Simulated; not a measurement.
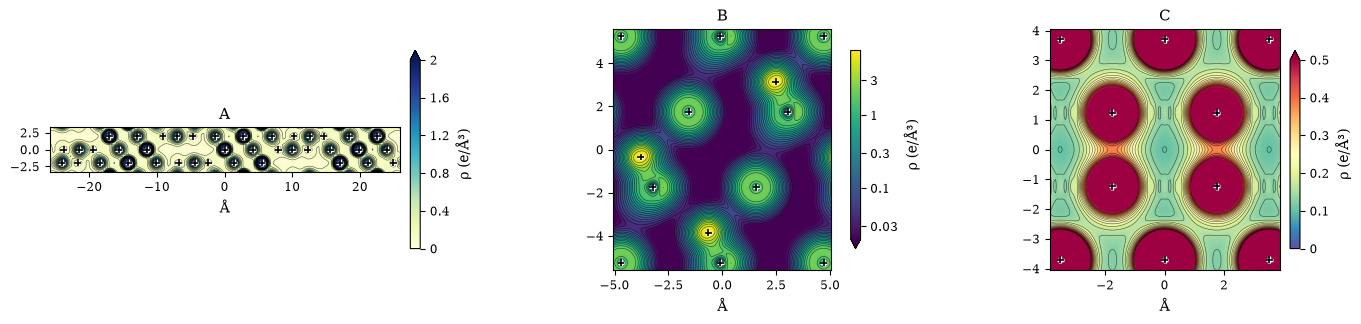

The valence charge density (pseudo) of 3 systems, each on a plane through atoms (crosses mark nuclei in the plane).

Level of theory: DFT PBE, scalar-relativistic, plane waves, PAW.

System 1: YGa₂, the (110) plane of the conventional cell. Space group P6/mmm; changed on purpose from its base cell (volume × 0.88, shape and atoms relaxed); computed pressure about 8 GPa in this cell; computed without spin polarisation.

```yaml
crystal:
  lattice:
    - [4.28373, 0.00000, 0.00000]
    - [-2.14187, 3.70982, 0.00000]
    - [0.00000, 0.00000, 3.51181]
  atoms:
    - { symbol: Y, position: [0.00000, 0.00000, 0.00000] }
    - { symbol: Ga, position: [0.33333, 0.66667, 0.50000] }
    - { symbol: Ga, position: [0.66667, 0.33333, 0.50000] }
```

System 2: Hf₃Al₄C₆, the (110) plane of the conventional cell. Space group R-3m; a structure from a database of computed crystals, not necessarily the ambient phase; changed on purpose from its base cell (strained, and its atoms moved where the space group lets them); not relaxed (largest force 0.9 eV/Å); computed pressure about −16 GPa in this cell.

```
Hf Al C
1.0
     3.42741    0.00000    0.00000
    -1.71370    2.96822    0.00000
     0.00000    0.00000   51.09353
Hf Al C
9 12 18
Direct
  0.33333 0.66667 0.27923
  0.00000 0.00000 0.61256
  0.66667 0.33333 0.94590
  0.33333 0.66667 0.05410
  0.00000 0.00000 0.38744
  0.66667 0.33333 0.72077
  0.00000 0.00000 0.00000
  0.66667 0.33333 0.33333
  0.33333 0.66667 0.66667
  0.00000 0.00000 0.23241
  0.66667 0.33333 0.56574
  0.33333 0.66667 0.89908
  0.66667 0.33333 0.18684
  0.33333 0.66667 0.52018
  0.00000 0.00000 0.85351
  0.66667 0.33333 0.10092
  0.33333 0.66667 0.43426
  0.00000 0.00000 0.76759
  0.00000 0.00000 0.14649
  0.66667 0.33333 0.47982
  0.33333 0.66667 0.81316
  0.00000 0.00000 0.30639
  0.66667 0.33333 0.63972
  0.33333 0.66667 0.97305
  0.00000 0.00000 0.19197
  0.66667 0.33333 0.52530
  0.33333 0.66667 0.85863
  0.00000 0.00000 0.08155
  0.66667 0.33333 0.41488
  0.33333 0.66667 0.74821
  0.66667 0.33333 0.02695
  0.33333 0.66667 0.36028
  0.00000 0.00000 0.69361
  0.66667 0.33333 0.25179
  0.33333 0.66667 0.58512
  0.00000 0.00000 0.91845
  0.66667 0.33333 0.14137
  0.33333 0.66667 0.47470
  0.00000 0.00000 0.80803
```

System 3: RbClO₃, the (110) plane of the conventional cell. Space group R3m.

```
CELL_PARAMETERS angstrom
6.06511 0.00000 0.00000
-3.03255 5.25254 0.00000
0.00000 0.00000 9.39725
ATOMIC_POSITIONS crystal
Rb 0.66667 0.33333 0.30979
Rb 0.33333 0.66667 0.64313
Rb 0.00000 0.00000 0.97646
Cl 0.33333 0.66667 0.13293
Cl 0.00000 0.00000 0.46626
Cl 0.66667 0.33333 0.79960
O 0.46695 0.53305 0.07279
O 0.13362 0.86638 0.40613
O 0.80028 0.19972 0.73946
O 0.46695 0.93390 0.07279
O 0.13362 0.26723 0.40613
O 0.80028 0.60057 0.73946
O 0.06610 0.53305 0.07279
O 0.73277 0.86638 0.40613
O 0.39943 0.19972 0.73946
```

Q: Match each panel to its system.

A: Panel A is system 2, Hf₃Al₄C₆: the plane holds Hf, Al and C. Al–C (2.00 Å): the density is about 0.6 e/Å³ at the midpoint. Panel B is system 3, RbClO₃: the plane holds Rb, Cl and O. Cl–O (1.51 Å): ρ is about 2.2 e/Å³ halfway. Panel C is system 1, YGa₂: the plane holds Y and Ga. Ga–Ga (2.47 Å): the density is about 0.38 e/Å³ at the midpoint.

Wall times: PBE cell relaxation (5 atoms), 59 s on one thread of Intel Xeon 6975P-C (Granite Rapids); PBE single point (13 atoms), 79 s on 2 threads of AMD EPYC 7R43 (Zen 3); PBE fixed-volume relaxation (3 atoms), 1.8 min on one thread of Intel Xeon Platinum 8259CL (Skylake/Cascade Lake). Launch command of the longest: `dft run input.yaml --threads 1 --pin off --max-ram 2560MiB --backend cpu --events-out ev --progress --plain --runs-dir out`. The times give a sense of scale, and aren't a controlled comparison. The hosts were shared with other jobs. The program was a development build.
